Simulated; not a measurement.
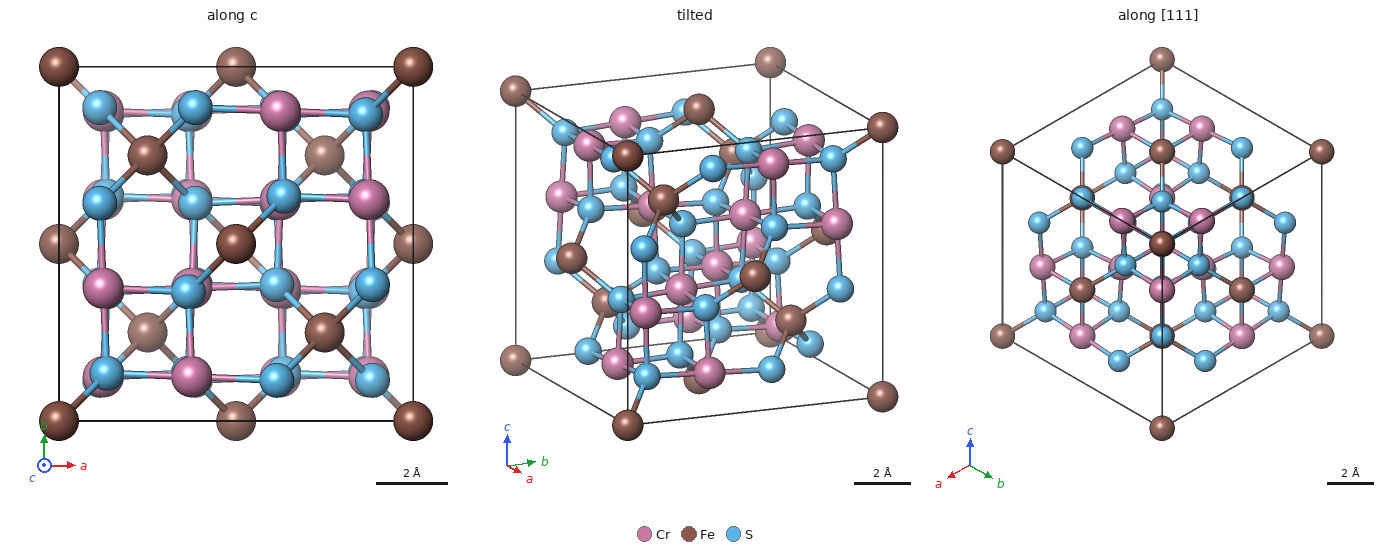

The structure above is drawn in ball-and-stick style and viewed along the c axis, slightly off an axis and along [111]. The parallelepiped is the conventional unit cell.

The cell is given by a = 9.995 Å, b = 9.995 Å, c = 9.995 Å, α = 90.00°, β = 90.00°, γ = 90.00°.

Contacts drawn as bonds: Cr–S up to 3.03 Å, Fe–S up to 2.94 Å (cut-off distances).

The composition is Cr2FeS4.

> Give the crystal system and centring.

Face-centred cubic.

> Which prototype does it follow?

Spinel.

> What surrounds each S atom?

Three Cr and one Fe (about 2.4 Å to Cr, 2.3 Å to Fe).

> What is the coordination of Fe?

Each Fe has four S in a tetrahedral arrangement at about 2.3 Å.

> Is the bonded network molecular, chain-like, layered or three-dimensional?

The bonds build a three-dimensional framework.

It goes back to a structure as deposited in the Crystallography Open Database. Earlier steps of the study, as a rule a relaxation of our own, may have changed the cell and positions, so they can lie some per cent off the listed ones. The program was used for an electronic-structure calculation on it.

The PBE single point behind this (14 atoms in its input) took 54 s on one thread of Arm Neoverse V1, with a peak memory of 0.79 GiB. Command: `dft run input.yaml --threads 1 --pin off --max-ram 2560MiB --backend cpu --events-out ev --progress --plain --runs-dir out`. The host was shared, so the time is rough. The program was a development build.
